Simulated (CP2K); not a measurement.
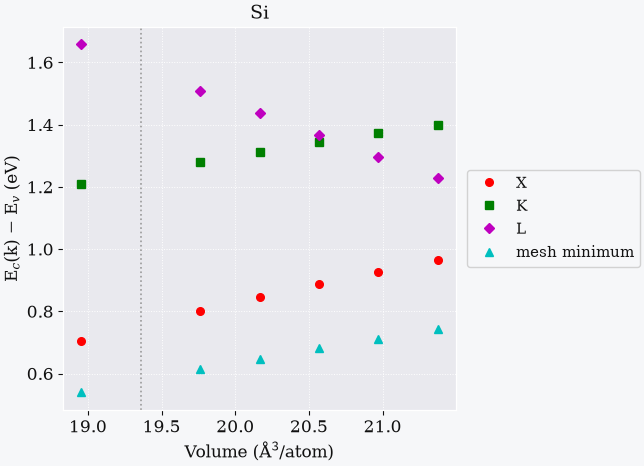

Lowest conduction level at each named k point, counted from the valence-band top at Γ, and the lowest one over the whole k mesh (the mesh minimum, which lies off these points). One run is left out (dotted line).

System: diamond-type Si, space group Fd-3m, 2 atoms in the primitive cell. The cell is scaled uniformly. Method: LDA, GTH_POTENTIALS Si GTH-PADE-q4; TZVP-MOLOPT-PBE-GTH basis, no spin polarisation, no spin-orbit coupling, 8×8×8 k mesh (CP2K).

```
       volume  X (eV)  K (eV)  L (eV)  mesh minimum (eV)
18.95 Å³/atom    0.70    1.21    1.66               0.54
19.76 Å³/atom    0.80    1.28    1.51               0.61
20.16 Å³/atom    0.84    1.31    1.44               0.65
20.57 Å³/atom    0.89    1.34    1.37               0.68
20.97 Å³/atom    0.93    1.37    1.30               0.71
21.37 Å³/atom    0.96    1.40    1.23               0.74
```

Estimate the values at 19.36 Å³/atom.

Answer. Fits through the other points against the logarithm of the volume give 0.75 eV at X, 1.25 eV at K, 1.58 eV at L and 0.58 eV at the mesh minimum (straight lines). The run itself gives 0.75, 1.25, 1.58 and 0.58 eV, within 0.01 eV of the estimates.

The basis of atomic orbitals isn't converged, which shifts gaps and empty levels. LDA, GGA and most meta-GGA functionals understate gaps. Γ is left out: the lowest level there has a kink along the series, as when two levels cross.

Timing: 7 timed runs behind this (LDA single point; inputs of 2 atoms) took 23 to 30 s of wall time each (median 28 s), on one thread of Arm Neoverse V1. Launch command: `OMP_NUM_THREADS=1 cp2k.psmp -i si_eos.inp -o si_eos.out`. The hosts were shared, so the times are rough.
